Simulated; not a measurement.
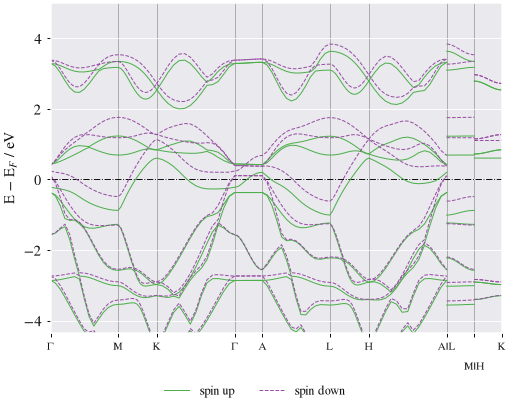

Band structure. Energies are counted from the Fermi level.

System: VS2, space group P-3m1 (No. 164), 3 atoms in the cell.

Method: DFT PBE, scalar-relativistic, plane waves, PAW, spin-polarised, 18×18×8 k mesh, Gaussian smearing of 0.1 eV.

**Is there a gap at the Fermi level?**

A metal: 1 spin-up and 3 spin-down bands cross the Fermi level along this path.

**Which levels at A lie nearest to the Fermi level?**

At A the nearest levels lie 0.37 eV below and 0.11 eV above the Fermi level.

**On which lines of the path do bands cross the Fermi level?**

Bands cross the Fermi level on Γ–M, M–K, K–Γ, Γ–A, A–L, L–H and H–A, and not on L–M and H–K.

Cost: a run of the calculation behind this (3 SCF iterations) took 72 s of wall time on one thread of Intel Xeon Platinum 8488C (Sapphire Rapids). Shared host; development build.
